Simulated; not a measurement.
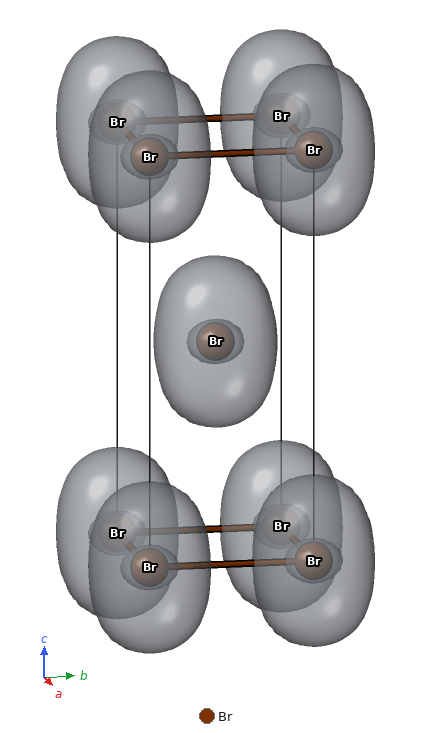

Figure 1: Br. Isosurface of the electron localisation function at 0.7 (grey), seen slightly off an axis. Only the valence region is drawn (cores and ρ < 0.01 e/Å³ removed). Sticks mark near contacts.

Space group I4/mmm; a cell that goes back to a database of computed crystals (as listed there, or changed since), not necessarily the ambient phase; computed pressure about 3 GPa in this cell.

Theory: Kohn-Sham DFT of a periodic cell, RPBE, JTH PAW.

Where are the electrons localised?

Answer. At this value the surface marks out two regions wrapped around Br (the valence shell of each), counted in one cell of 2 atoms. Any copies at cell faces, edges or corners count once. Profiles from the grid: Br–Br (2.85 Å): the ELF is about 0.30 at the midpoint.

Time and hardware: the run behind this (2 atoms in its input) took 0.95 s on 2 threads of Arm Neoverse V2, with a peak memory of 0.25 GiB. The host was shared, and the program was a development build.
